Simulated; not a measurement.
```
Co Si
1.0
     0.00000    2.60959   -2.60959
     0.00000    2.75029    2.75029
     5.35988    0.00000    0.00000
Co Si
2 4
Direct
  0.00000 0.00000 0.00000
  0.50000 0.50000 0.50000
  0.50000 0.00000 0.75000
  0.00000 0.50000 0.25000
  0.50000 0.00000 0.25000
  0.00000 0.50000 0.75000
```

Space group Immm; changed on purpose from its base cell (strain +0.0525 x Voigt [0, 0, 0, 1, 0, 0], atoms carried along); not relaxed (largest force 0.5 eV/Å); computed without spin polarisation.

These are results of DFT PBE, scalar-relativistic, plane waves, PAW, not measurements.

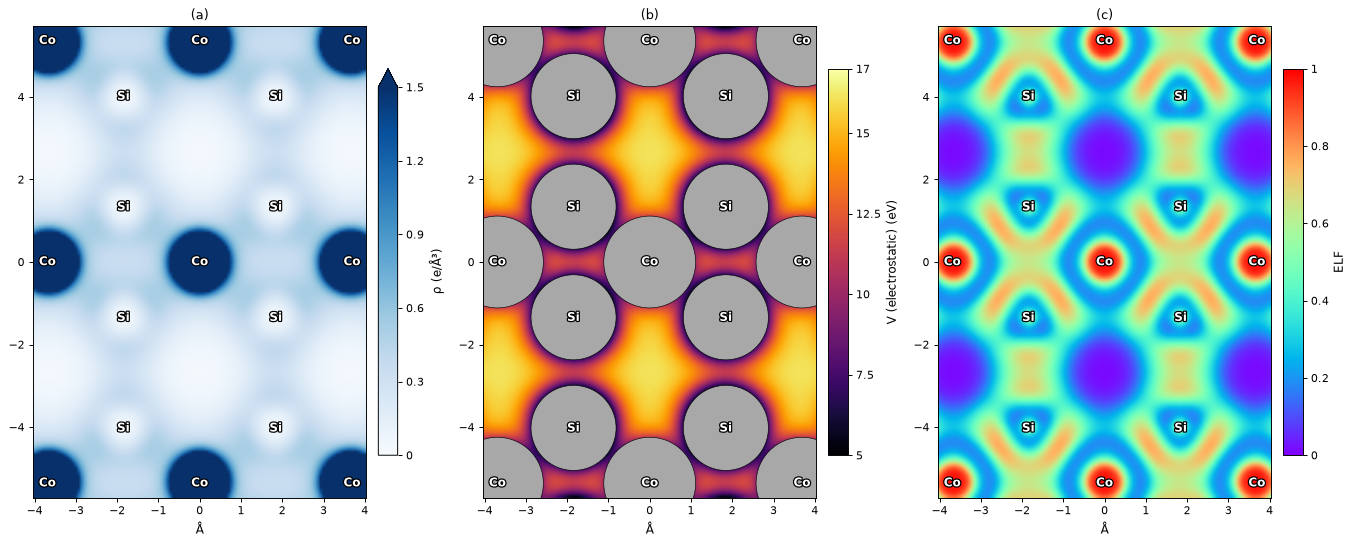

CoSi$_{2}$. (a) valence electron density; (b) electrostatic potential (local pseudopotential plus Hartree) felt by an electron; (c) ELF on the (010) plane of the conventional cell. Grey discs cover the atomic cores in the potential map.

In a PAW calculation such maps are meaningful between the atoms, not at the nuclei.

### Read the bonding off the picture.

The plane passes through Co and Si nuclei. Co–Si (2.28 Å): ρ is about 0.52 e/Å³ halfway; the ELF peaks at about 0.75 in the valence shell of Si, 0.9 Å from its nucleus, and is about 0.50 at the midpoint. Between the atoms the lowest density in this plane is 0.03 e/Å³. The features right at Co lie inside the PAW spheres, where the map follows smoothed inner orbitals and isn't to be read closely. Outside the cores the potential energy rises away from the atoms and is highest about 2.2 Å from the nearest atoms; its zero is arbitrary.

Cost: the PBE single point behind this (3 atoms in its input) took 21 s (wall time) on one thread of AMD EPYC 7R43 (Zen 3), with a peak memory of 0.64 GiB. Launch command: `dft run input.yaml --threads 1 --pin off --max-ram 2560MiB --backend cpu --events-out ev --progress --plain --runs-dir out`. The host was shared with other jobs. The program was a development build.
